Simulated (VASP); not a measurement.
**Run report: PbO, geometry relaxation (part 2 of 5)**

PbO (Pbcm, 8 atoms in the cell); Kohn-Sham DFT of a periodic cell, PBE with D3(BJ), VASP PAW PBE potentials, recommended, no spin polarisation (VASP 6.6.1); cutoff 600 eV, 6×6×6 k-mesh, Gaussian smearing of 0.02 eV. The structure derives from a Materials Project entry.

Geometry of the input (Å; fractional positions):
```
6.1014  0.0000  0.0000
0.0000  5.6211  0.0000
0.0000  0.0000  4.7283
Pb 0.2230  0.0153  0.7500
Pb 0.7770  0.9847  0.2500
Pb 0.7770  0.5153  0.7500
Pb 0.2230  0.4847  0.2500
O  0.8715  0.9050  0.7500
O  0.1285  0.0950  0.2500
O  0.1285  0.4050  0.7500
O  0.8715  0.5950  0.2500
```

### OSZICAR, continued
```
  19 F= -.44761077E+02 E0= -.44761077E+02  d E =-.104013E-03
       N       E                     dE             d eps       ncg     rms          rms(c)
DAV:   1    -0.427947509924E+02   -0.13132E-02   -0.38281E-02  6984   0.148E+00    0.107E-01
DAV:   2    -0.427945643445E+02    0.18665E-03   -0.16663E-03  8240   0.348E-01    0.410E-02
DAV:   3    -0.427945134325E+02    0.50912E-04   -0.13148E-04  7872   0.142E-01    0.160E-02
DAV:   4    -0.427945044856E+02    0.89469E-05   -0.38919E-05  8984   0.569E-02    0.515E-03
DAV:   5    -0.427945033111E+02    0.11745E-05   -0.88884E-06  8608   0.327E-02    0.349E-03
DAV:   6    -0.427945029334E+02    0.37772E-06   -0.11759E-06  8032   0.107E-02    0.117E-03
DAV:   7    -0.427945027420E+02    0.19136E-06   -0.17436E-07  4264   0.326E-03    0.428E-04
DAV:   8    -0.427945027795E+02   -0.37464E-07   -0.76122E-08  3440   0.228E-03
  20 F= -.44761103E+02 E0= -.44761103E+02  d E =-.265887E-04
       N       E                     dE             d eps       ncg     rms          rms(c)
DAV:   1    -0.427947062326E+02   -0.20349E-03   -0.13303E-03  7048   0.275E-01    0.201E-02
DAV:   2    -0.427947001244E+02    0.61081E-05   -0.57238E-05  8240   0.645E-02    0.764E-03
DAV:   3    -0.427946983365E+02    0.17879E-05   -0.45273E-06  7800   0.263E-02    0.301E-03
DAV:   4    -0.427946976700E+02    0.66652E-06   -0.13550E-06  8784   0.107E-02    0.961E-04
DAV:   5    -0.427946973989E+02    0.27108E-06   -0.21922E-07  3800   0.620E-03    0.461E-04
DAV:   6    -0.427946973658E+02    0.33124E-07   -0.55735E-08  3216   0.302E-03
  21 F= -.44761104E+02 E0= -.44761104E+02  d E =-.276992E-04
       N       E                     dE             d eps       ncg     rms          rms(c)
DAV:   1    -0.427944446788E+02    0.25272E-03   -0.12773E-02  6704   0.740E-01    0.661E-02
DAV:   2    -0.427943704804E+02    0.74198E-04   -0.57162E-04  9336   0.243E-01    0.361E-02
DAV:   3    -0.427943238266E+02    0.46654E-04   -0.68046E-05  8944   0.983E-02    0.120E-02
DAV:   4    -0.427943219156E+02    0.19110E-05   -0.27151E-05  8256   0.385E-02    0.318E-03
DAV:   5    -0.427943226256E+02   -0.70994E-06   -0.40743E-06  7208   0.221E-02    0.141E-03
DAV:   6    -0.427943226997E+02   -0.74171E-07   -0.14836E-07  4560   0.464E-03
  22 F= -.44761121E+02 E0= -.44761121E+02  d E =-.162800E-04
```

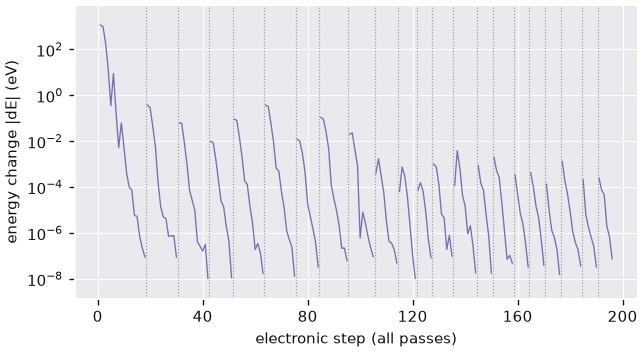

**Figure 1.** Convergence of the self-consistent field: energy change |dE| against the electronic step. Each stretch between dotted lines is the SCF of one geometry step of a relaxation. The 22 ionic steps take 6 to 18 electronic steps each. The density is held fixed in the first few steps, and dE rises again when its update begins.

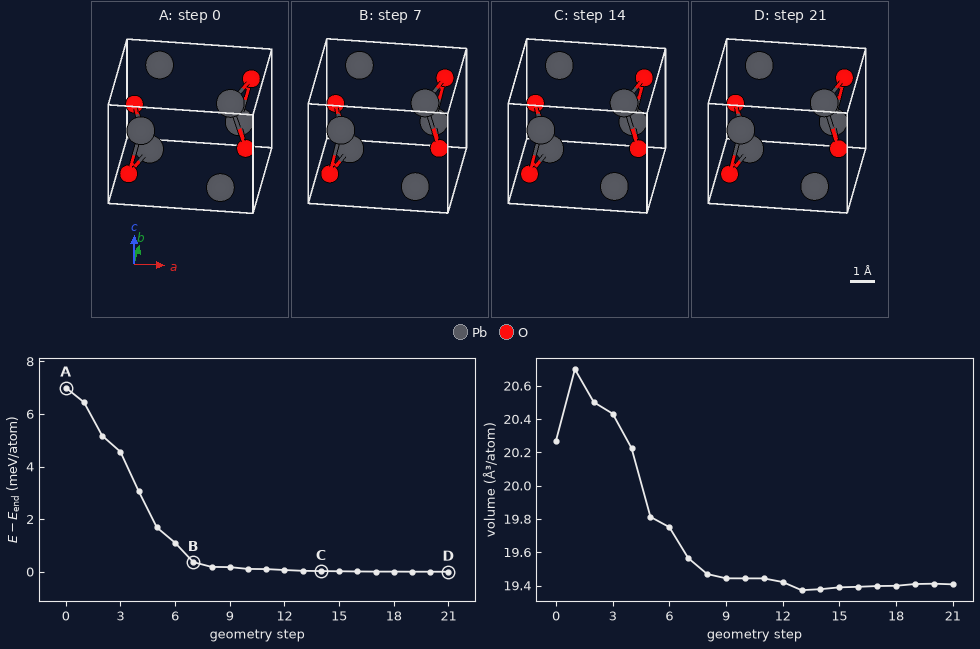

**Figure 2.** Frames of the relaxation (ball-and-stick view of the cell of the calculation, seen at an oblique angle) above the curves, on which the letters mark them (steps are counted from 0).

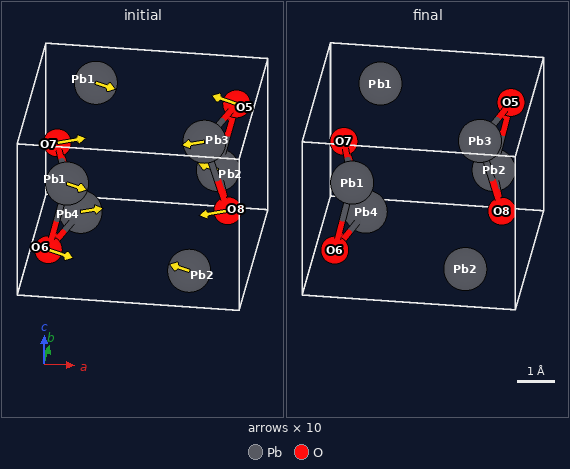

**Figure 3.** Before (left) and after (right) the relaxation, at one scale (ball-and-stick view of the cell of the calculation, seen at an oblique angle). The yellow arrows give the displacements (without the part carried along by the change of the cell), magnified 10 times. The energy falls by 7.0 meV per atom in 21 geometry steps. Largest force component: 0.32 eV/Å at the start, 0.0027 eV/Å at the end. The largest moves relative to the cell, 0.085 Å, are those of O5, O6, O7 and O8. Largest moves by element: O 0.085 Å, Pb 0.067 Å. Cell: a 6.101 → 5.860 Å (−3.9 %), b 5.621 → 5.528 Å (−1.7 %), c 4.728 → 4.792 Å (+1.4 %). Volume −4.3 %. Among the contacts that change: Pb1–O5 2.232 → 2.262 Å, Pb1–O7 2.265 → 2.286 Å, Pb1–O6 2.474 → 2.494 Å. Among the angles that change: Pb2–O6–Pb4 120.9° → 117.5°, O7–Pb4–O7 145.7° → 147.9°, Pb1–O6–Pb1 145.7° → 147.9°. The space group stays Pbcm (No. 57). (Atoms are counted from 1 in the order of the input.)

### Parts of OUTCAR
```
PREC = Accurate
   ENCUT = 600
   EDIFF = 1E-7
   ISMEAR = 0
   LREAL = False
   LASPH = True
   NELM = 100
   ISIF = 3
   GGA = PE
   IVDW = 12
   IBRION = 2
   NSW = 90
   EDIFFG = -0.005
 IVDW          = 12
 VDW_S6        =  1.00000000  s6, scaling of the dipole-dipole dispersion
 VDW_S8        =  0.78750002  s8, scaling of the dipole-quadrupole dispersion
 VDW_A1        =  0.42890000  a1, scaling of the critical radii
 VDW_A2        =  4.44070005  a2, offset of the critical radii
 VDW_RADIUS    = 50.20216178  two-body interaction cutoff (in Angstroms)
 VDW_CNRADIUS  = 21.16708996  CN, coordination number cutoff (in Angstroms)

 ion  position               nearest neighbor table
   1  0.223  0.015  0.750-   5 2.23   7 2.26   6 2.47   6 2.47   4 3.54   4 3.54   2 3.61   2 3.61
                             4 3.81   4 3.81   3 3.91   3 3.91   2 4.13   2 4.13
   2  0.777  0.985  0.250-   6 2.23   8 2.26   5 2.47   5 2.47   3 3.54   3 3.54   1 3.61   1 3.61
                             3 3.81   3 3.81   4 3.91   4 3.91   1 4.13   1 4.13
   3  0.777  0.515  0.750-   7 2.23   5 2.26   8 2.47   8 2.47   2 3.54   2 3.54   4 3.61   4 3.61
                             2 3.81   2 3.81   1 3.91   1 3.91   4 4.13   4 4.13
   4  0.223  0.485  0.250-   8 2.23   6 2.26   7 2.47   7 2.47   1 3.54   1 3.54   3 3.61   3 3.61
                             1 3.81   1 3.81   2 3.91   2 3.91   3 4.13   3 4.13
   5  0.872  0.905  0.750-   1 2.23   3 2.26   2 2.47   2 2.47
   6  0.128  0.095  0.250-   2 2.23   4 2.26   1 2.47   1 2.47
   7  0.128  0.405  0.750-   3 2.23   1 2.26   4 2.47   4 2.47
   8  0.872  0.595  0.250-   4 2.23   2 2.26   3 2.47   3 2.47

  LATTYP: Found a simple orthorhombic cell.
 ALAT       =     4.7282601100
 B/A-ratio  =     1.1888405268
 C/A-ratio  =     1.2904075301

  Lattice vectors:

 A1 = (   0.0000000000,   0.0000000000,  -4.7282601100)
 A2 = (   0.0000000000,   5.6211472400,   0.0000000000)
 A3 = (   6.1013824500,   0.0000000000,   0.0000000000)

Analysis of symmetry for initial positions (statically):
=====================================================================
 Subroutine PRICEL returns:
 Original cell was already a primitive cell.

 Routine SETGRP: Setting up the symmetry group for a
 simple orthorhombic supercell.

 Subroutine GETGRP returns: Found  8 space group operations
 (whereof  2 operations were pure point group operations)
 out of a pool of  8 trial point group operations.

The static configuration has the point symmetry S_2 .
 The point group associated with its full space group is D_2h.

Analysis of symmetry for dynamics (positions and initial velocities):
=====================================================================
 Subroutine PRICEL returns:
 Original cell was already a primitive cell.

 Routine SETGRP: Setting up the symmetry group for a
 simple orthorhombic supercell.

 Subroutine GETGRP returns: Found  8 space group operations
 (whereof  2 operations were pure point group operations)
 out of a pool of  8 trial point group operations.

The dynamic configuration has the point symmetry S_2 .
 The point group associated with its full space group is D_2h.

 Subroutine INISYM returns: Found  8 space group operations
 (whereof  2 operations are pure point group operations),
 and found     1 'primitive' translations

----------------------------------------------------------------------------------------

                                     Primitive cell

  volume of cell :     162.1640

  direct lattice vectors                    reciprocal lattice vectors
     6.101382450  0.000000000  0.000000000     0.163897282  0.000000000  0.000000000
     0.000000000  5.621147240  0.000000000     0.000000000  0.177899627  0.000000000
     0.000000000  0.000000000  4.728260110     0.000000000  0.000000000  0.211494287

  length of vectors
     6.101382450  5.621147240  4.728260110     0.163897282  0.177899627  0.211494287

  position of ions in fractional coordinates (direct lattice)
     0.222951230  0.015336530  0.750000000
     0.777048770  0.984663470  0.250000000
     0.777048770  0.515336530  0.750000000
     0.222951230  0.484663470  0.250000000
     0.871501990  0.904993420  0.750000000
     0.128498010  0.095006580  0.250000000
     0.128498010  0.404993420  0.750000000
     0.871501990  0.595006580  0.250000000

  ion indices of the primitive-cell ions
   primitive index   ion index
                 1           1
                 2           2
                 3           3
                 4           4
                 5           5
                 6           6
                 7           7
                 8           8

----------------------------------------------------------------------------------------

 KPOINTS: regular mesh

Automatic generation of k-mesh.
 Grid dimensions read from file:
 generate k-points for:    6    6    6

 Generating k-lattice:

  Cartesian coordinates                     Fractional coordinates (reciprocal lattice)
     0.027316214  0.000000000  0.000000000     0.166666667  0.000000000  0.000000000
     0.000000000  0.029649938  0.000000000     0.000000000  0.166666667  0.000000000
     0.000000000  0.000000000  0.035249048     0.000000000  0.000000000  0.166666667

  Length of vectors
     0.027316214  0.029649938  0.035249048

  Shift w.r.t. Gamma in fractional coordinates (k-lattice)
     0.000000000  0.000000000  0.000000000

 Subroutine IBZKPT returns following result:
 ===========================================

 Found     64 irreducible k-points:

 Following reciprocal coordinates:
            Coordinates               Weight
  0.000000  0.000000  0.000000      1.000000
  0.166667  0.000000  0.000000      2.000000
  0.333333  0.000000  0.000000      2.000000
  0.500000  0.000000  0.000000      1.000000
  0.000000  0.166667  0.000000      2.000000
  0.166667  0.166667  0.000000      4.000000
  0.333333  0.166667  0.000000      4.000000
  0.500000  0.166667  0.000000      2.000000
  0.000000  0.333333  0.000000      2.000000
  0.166667  0.333333  0.000000      4.000000
  0.333333  0.333333  0.000000      4.000000
  0.500000  0.333333  0.000000      2.000000
  0.000000  0.500000  0.000000      1.000000
  0.166667  0.500000  0.000000      2.000000
  0.333333  0.500000  0.000000      2.000000
  0.500000  0.500000  0.000000      1.000000
  0.000000  0.000000  0.166667      2.000000
  0.166667  0.000000  0.166667      4.000000
  0.333333  0.000000  0.166667      4.000000
  0.500000  0.000000  0.166667      2.000000
  0.000000  0.166667  0.166667      4.000000
  0.166667  0.166667  0.166667      8.000000
  0.333333  0.166667  0.166667      8.000000
  0.500000  0.166667  0.166667      4.000000
 [... further k-points ...]
   k-points           NKPTS =     64   k-points in BZ     NKDIM =     64   number of bands    NBANDS=     48
   number of dos      NEDOS =    301   number of ions     NIONS =      8
   total plane-waves  NPLWV =  96000
   dimension x,y,z NGX =    50 NGY =   48 NGZ =   40
   dimension x,y,z NGXF=   100 NGYF=   96 NGZF=   80
   ions per type =               4   4
   NGX,Y,Z   is equivalent  to a cutoff of  13.62, 14.20, 14.06 a.u.
   NGXF,Y,Z  is equivalent  to a cutoff of  27.25, 28.39, 28.13 a.u.
 SYSTEM =  unknown system
   PREC   = accura    normal or accurate (medium, high low for compatibility)
   ISTART =      0    job   : 0-new  1-cont  2-samecut
   ICHARG =      2    charge: 1-file 2-atom 10-const
   ISPIN  =      1    spin polarized calculation?
   LNONCOLLINEAR =      F non collinear calculations
   LSORBIT =      F    spin-orbit coupling
   LASPH  =      T    aspherical Exc in radial PAW
   ENCUT  =  600.0 eV  44.10 Ry    6.64 a.u.  12.19 11.23  9.44*2*pi/ulx,y,z
   NELM   =    100;   NELMIN=  2; NELMDL= -5     # of ELM steps
   EDIFF  = 0.1E-06   stopping-criterion for ELM
   LREAL  =      F    real-space projection
   EDIFFG = -.5E-02   stopping-criterion for IOM
   NSW    =     90    number of steps for IOM
   IBRION =      2    ionic relax: 0-MD 1-quasi-New 2-CG
   NFREE  =      1    steps in history (QN), initial steepest desc. (CG)
   ISIF   =      3    stress and relaxation
   ISYM   =      2    0-nonsym 1-usesym 2-fastsym
   POTIM  = 0.5000    time-step for ionic-motion
   TEBEG  =    0.0;   TEEND  =   0.0 temperature during run
   PSTRESS=    0.0 pullay stress
   NELECT =      80.0000    total number of electrons
   NUPDOWN=      -1.0000    fix difference up-down
   EMIN   =  10.00;   EMAX   =-10.00  energy-range for DOS
   EFERMI =   0.00;   METHOD = LEGACY
   ISMEAR =     0;   SIGMA  =   0.02  broadening in eV -4-tet -1-fermi 0-gaus
   EFERMI_NEDOS =   21; number of points for ismear=-14 and -15
   IALGO  =     38    algorithm
   IMIX   =      4    mixing-type and parameters
     AMIX     =   0.40;   BMIX     =  1.00
     AMIX_MAG =   1.60;   BMIX_MAG =  1.00
  volume/ion in A,a.u.               =      20.27       136.79
  Fermi-wavevector in a.u.,A,eV,Ry     =   1.293560  2.444474 22.766600  1.673298
  Thomas-Fermi vector in A             =   2.425198
   LORBIT       =      0    0 simple, 1 ext, 2 COOP (PROOUT), +10 PAW based schemes
   GGA     = PE    functional components
   LHFCALC =     F    Hartree Fock is set to
   AEXX    =    0.0000 exact exchange contribution
   IVDW    =    12    specifies the selected vdW correction
   LEPSILON=     F    determine dielectric tensor
   LRPA    =     F    only Hartree local field effects (RPA)
 conjugate gradient relaxation of ions
 non-spin polarized calculation
 Gauss-broadening in eV      SIGMA  =   0.02
  energy-cutoff  :      600.00
  volume of cell :      162.16
 maximum number of plane-waves:      5440
 NGX is ok and might be reduce to    50
   NGX = 25   NGY = 23   NGZ = 19

--------------------------------------- Ionic step        1  -------------------------------------------

 number of electron      80.0000018 magnetization

 Free energy of the ion-electron system (eV)
  ---------------------------------------------------
  ext. energy  EPLUGINS =         0.00000000
  ---------------------------------------------------
  free energy    TOTEN  =       -42.81939923 eV

  energy without entropy =      -42.81939923  energy(sigma->0) =      -42.81939923

------------------------ aborting loop because EDIFF is reached ----------------------------------------

 Edisp (eV)   -1.88570

 E8    (eV) :    -0.8658

  FORCE on cell =-STRESS in cart. coord.  units (eV):
  Direction    XX          YY          ZZ          XY          YZ          ZX
  --------------------------------------------------------------------------------------
  -------------------------------------------------------------------------------------
  Total       1.10964     1.25421     1.12332     0.00000     0.00000     0.00000
  in kB      10.96319    12.39155    11.09838     0.00000     0.00000     0.00000
  external pressure =       11.48 kB  Pullay stress =        0.00 kB

 VOLUME and BASIS-vectors are now :
 -----------------------------------------------------------------------------
  energy-cutoff  :      600.00
  volume of cell :      162.16
      direct lattice vectors                 reciprocal lattice vectors
     6.101382450  0.000000000  0.000000000     0.163897282  0.000000000  0.000000000
     0.000000000  5.621147240  0.000000000     0.000000000  0.177899627  0.000000000
     0.000000000  0.000000000  4.728260110     0.000000000  0.000000000  0.211494287

 POSITION                                       TOTAL-FORCE (eV/Angst)
 -----------------------------------------------------------------------------------
      1.36031      0.08621      3.54620         0.315073     -0.154816      0.000000
      4.74107      5.53494      1.18207        -0.315073      0.154816     -0.000000
      4.74107      2.89678      3.54620        -0.315073     -0.154816      0.000000
      1.36031      2.72436      1.18207         0.315073      0.154816     -0.000000
      5.31737      5.08710      3.54620        -0.161955      0.081668     -0.000000
      0.78402      0.53405      1.18207         0.161955     -0.081668      0.000000
      0.78402      2.27653      3.54620         0.161955      0.081668     -0.000000
      5.31737      3.34462      1.18207        -0.161955     -0.081668      0.000000
 -----------------------------------------------------------------------------------
    total drift:                               -0.000000      0.000000     -0.000000

  FREE ENERGIE OF THE ION-ELECTRON SYSTEM (eV)
  ---------------------------------------------------
  free  energy   TOTEN  =       -44.7050977754 eV
```

The PBE+D3(BJ) cell relaxation behind this (8 atoms in its input) needed 1.9 h of wall time on one MPI rank of Intel Xeon Platinum 8375C (Ice Lake). Launch command: `mpirun -np 1 vasp_std > vasp.out`. The host was shared with other jobs, which can slow a run.
